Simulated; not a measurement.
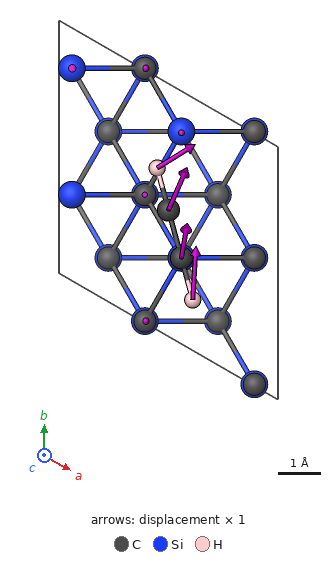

This is a constrained relaxation of a slab of composition Si₆HC₇ (cut from the F-43m phase). The starting structure is drawn; purple arrows show the displacements, at their true length.

A ball-and-stick model of the cell of the calculation, outlined in the plane, without the vacuum (origin shifted), seen along the c axis.

Case: 1 C2H2 a cell, flat, over a top Si site. The slab is the (1 1 1) face of SiC with C2H2 on it. 12 atoms are held fixed.

All numbers below come from an electronic-structure code, DFT PBE+D3(BJ), scalar-relativistic, plane waves, PAW. (plane-wave cutoff 420 eV; k-point mesh 3 × 3 × 1; occupations gaussian; smearing width 0.05 eV; no spin polarisation; dipole correction; atoms relaxed in a fixed cell; force threshold 0.04 eV/Å; at most 100 steps)

Q: Describe the change and its energy.

A: Over 17 accepted moves (18 points after the start) the energy falls by 3.985 eV per cell of the calculation. The largest force component left free by the constraints goes from 0.9 to 0.019 eV/Å. 1 step only repeated the SCF at the same geometry. A C atom moves most: 1.41 Å at 55° to the normal (−c side). Largest moves by element: C 1.41 Å, H 1.33 Å, Si 0.21 Å. The lattice vectors keep their values. Near-neighbour distances that change, for instance: C–Si 3.307 → 1.908 Å, C–Si 2.680 → 1.909 Å, C–C 1.205 → 1.361 Å, C–Si 1.967 → 2.094 Å. New near contacts form: C–Si (2.68 → 1.91 Å), C–Si (3.31 → 1.91 Å). Among the angles between lasting bonds that change: C–C–H 180.0° → 120.3°, Si–C–Si 106.3° → 93.3°, Si–C–Si 112.5° → 101.6°.

Limits of the set-up: the periodic images lie only 6.1 Å apart, so the values are limited by the cell's size.

The PBE+D3(BJ) relaxation behind this (28 atoms in its input) needed 9.4 min (wall time) on 2 threads of Arm Neoverse V1, with a peak memory of 1.2 GiB. Command: `dft run input.yaml --threads 2 --pin off --max-ram 5120MiB --backend cpu --events-out ev --progress --plain --runs-dir out`. The host was shared with other jobs. The program was a development build.
